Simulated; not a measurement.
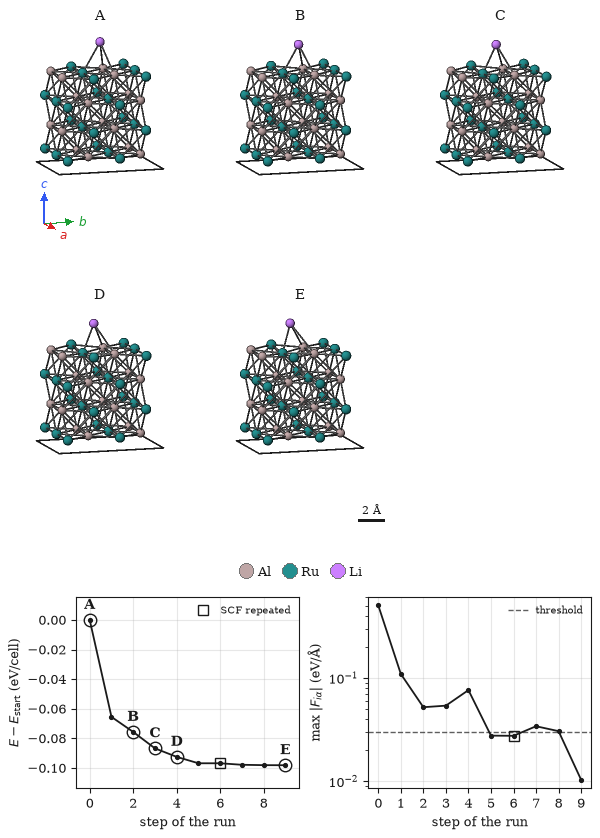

Frames of a constrained relaxation of a slab of composition LiAl16Ru16 (cut from the Pm-3m phase), marked on the history of the run. The picture is a ball-and-stick view of the cell of the calculation, outlined in the plane, without the vacuum (origin shifted), seen slightly off an axis.

Case: Li put at a hollow Al-Al-Ru site. The slab is the (1 1 0) face of AlRu with Li on it. 16 atoms are held fixed.

Computed with DFT PBE+D3(BJ), scalar-relativistic, plane waves, PAW.

The input:
```yaml
crystal:
  lattice:
    - [5.9471749282, 0.0, 0.0]
    - [0.0, 8.4105754413, 0.0]
    - [0.0, 0.0, 25.3079315809]
  atoms:
    - { symbol: Al, position: [0.0, 0.25, 0.335863086] }
    - { symbol: Al, position: [0.0, 0.75, 0.335863086] }
    - { symbol: Al, position: [0.5, 0.25, 0.335863086] }
    - { symbol: Al, position: [0.5, 0.75, 0.335863086] }
    - { symbol: Ru, position: [0.25, 0.5, 0.335863086] }
    - { symbol: Ru, position: [0.25, 0.0, 0.335863086] }
    - { symbol: Ru, position: [0.75, 0.5, 0.335863086] }
    - { symbol: Ru, position: [0.75, 0.0, 0.335863086] }
    - { symbol: Al, position: [0.0, 0.5, 0.4189454925] }
    - { symbol: Al, position: [0.0, 0.0, 0.4189454925] }
    - { symbol: Al, position: [0.5, 0.5, 0.4189454925] }
    - { symbol: Al, position: [0.5, 0.0, 0.4189454925] }
    - { symbol: Ru, position: [0.25, 0.75, 0.4189454925] }
    - { symbol: Ru, position: [0.25, 0.25, 0.4189454925] }
    - { symbol: Ru, position: [0.75, 0.75, 0.4189454925] }
    - { symbol: Ru, position: [0.75, 0.25, 0.4189454925] }
    - { symbol: Al, position: [0.0, 0.75, 0.5016531364] }
    - { symbol: Al, position: [0.0, 0.25, 0.5016531364] }
    - { symbol: Al, position: [0.5, 0.75, 0.5016531364] }
    - { symbol: Al, position: [0.5, 0.25, 0.5016531364] }
    - { symbol: Ru, position: [0.25, 0.0, 0.501261817] }
    - { symbol: Ru, position: [0.25, 0.5, 0.501261817] }
    - { symbol: Ru, position: [0.75, 0.0, 0.501261817] }
    - { symbol: Ru, position: [0.75, 0.5, 0.501261817] }
    - { symbol: Al, position: [0.0, 0.0, 0.5847842453] }
    - { symbol: Al, position: [0.0, 0.5, 0.5847842453] }
    - { symbol: Al, position: [0.5, 0.0, 0.5847842453] }
    - { symbol: Al, position: [0.5, 0.5, 0.5847842453] }
    - { symbol: Ru, position: [0.25, 0.25, 0.5848227245] }
    - { symbol: Ru, position: [0.25, 0.75, 0.5848227245] }
    - { symbol: Ru, position: [0.75, 0.25, 0.5848227245] }
    - { symbol: Ru, position: [0.75, 0.75, 0.5848227245] }
    - { symbol: Li, position: [0.75, 0.9166666667, 0.6780741225] }
basis:
  ecutwfc: 420
kpoints:
  mp_grid: { grid: [5, 4, 1] }
hamiltonian:
  xc: pbe
  dispersion: d3bj
scf:
  occupations: { method: gaussian, width: 0.1 }
output:
  forces: true
  eigenvalues: true
  write_density: true
  write_potential: true
  elf: true
  volumetric_format: npy
relax:
  adjacent_minimum: "off"
  f_tol: 0.03
  max_steps: 70
  constraints: [{ sites: [0, 1, 2, 3, 4, 5, 6, 7, 8, 9, 10, 11, 12, 13, 14, 15] }]
efield:
  axis: 3
  dipole_correction: true
  ramp_width: 0.04
```

Command:
```bash
dft run input.yaml --threads 4 --pin off --max-ram 10240MiB --backend cpu --events-out ev --progress --plain --runs-dir out
```

### Describe the path.

The largest move is that of Li33, 0.80 Å at 80° to the normal (−c side). By element the largest moves are Li 0.80 Å, Ru 0.09 Å, Al 0.05 Å. The cell stays as it was. Among the contacts that change: Ru32–Li33 2.745 → 2.390 Å, Al25–Li33 2.877 → 3.051 Å, Al17–Al19 2.974 → 3.064 Å, Al17–Al19 (another image) 2.974 → 2.883 Å. Among the angles between lasting bonds that change: Al25–Li33–Al27 62.2° → 58.4°. Over 8 accepted moves (9 points after the start) the energy falls by 98.1 meV per cell of the calculation. The largest force component left free by the constraints goes from 0.5 to 0.01 eV/Å. 1 step only repeated the SCF at the same geometry. Cost: 24 min on 4 threads of Intel(R) Xeon(R) Processor @ 2.50GHz (Skylake/Cascade Lake) (shared host), peak memory 4.8 GiB. From step 0 to 2: Li33 moves most (0.23 Å), energy −75.6 meV per cell of the calculation. From step 2 to 3: Li33 moves most (0.19 Å), energy −11.1 meV per cell of the calculation. From step 3 to 4: Li33 moves most (0.19 Å), energy −5.7 meV per cell of the calculation. From step 4 to 9: Li33 moves most (0.29 Å), energy −5.6 meV per cell of the calculation.

```tsv
step	E − E(0), meV/atom	largest force component, eV/Å	note
0	0.00	0.5024	
1	-1.98	0.1093	
2	-2.29	0.0521	
3	-2.63	0.0540	
4	-2.80	0.0763	
5	-2.93	0.0277	
6	-2.93	0.0276	same geometry, SCF repeated
7	-2.96	0.0341	
8	-2.97	0.0306	
9	-2.97	0.0104
```

Limits of the set-up: the periodic images lie only 5.9 Å apart, so the values are limited by the cell's size.
